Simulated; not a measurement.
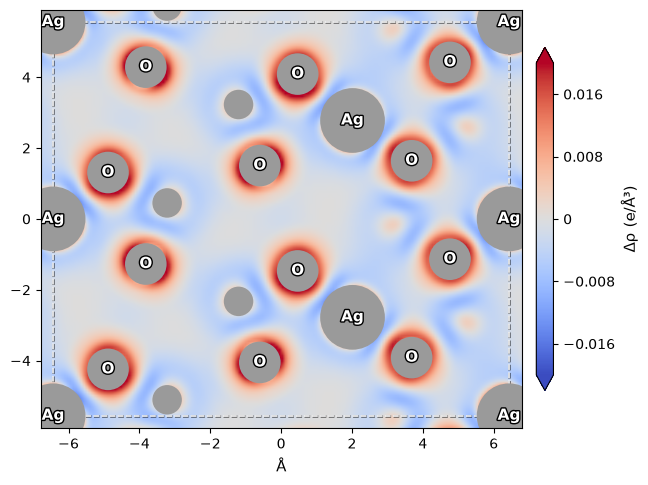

Ag₂O₃: difference of two self-consistent densities at the same geometry, ρ(r2SCAN) − ρ(PBE), on the (101̄) plane of the conventional cell. Grey discs cover the cores, where the PAW densities can't be compared. Cores are masked to 0.9 Å (Ag) and 0.6 Å (O).

Space group Fdd2.

Both runs: unnamed code, scalar-relativistic, plane waves and PAW, same cutoff, k-points and PAW files (made with PBE).

Question: What differs between the two levels of theory?

Answer: Against PBE, and outside the masked cores, the largest gain lies at the edge of the masked core of O, and the largest loss lies at the edge of the masked core of Ag. Bader charges are Ag +1.18 and O −0.79 e with PBE and Ag +1.24 and O −0.83 e with r2SCAN. At this volume the pressure is 6 GPa with PBE and 1 GPa with r2SCAN. The gap on the mesh is 0.48 eV with PBE and 0.73 eV with r2SCAN.

Run times: 50 s (r2SCAN) and 43 s (base cell), on 2 threads of AMD EPYC 9R45 96-Core Processor (Zen 5), with other jobs on the host.
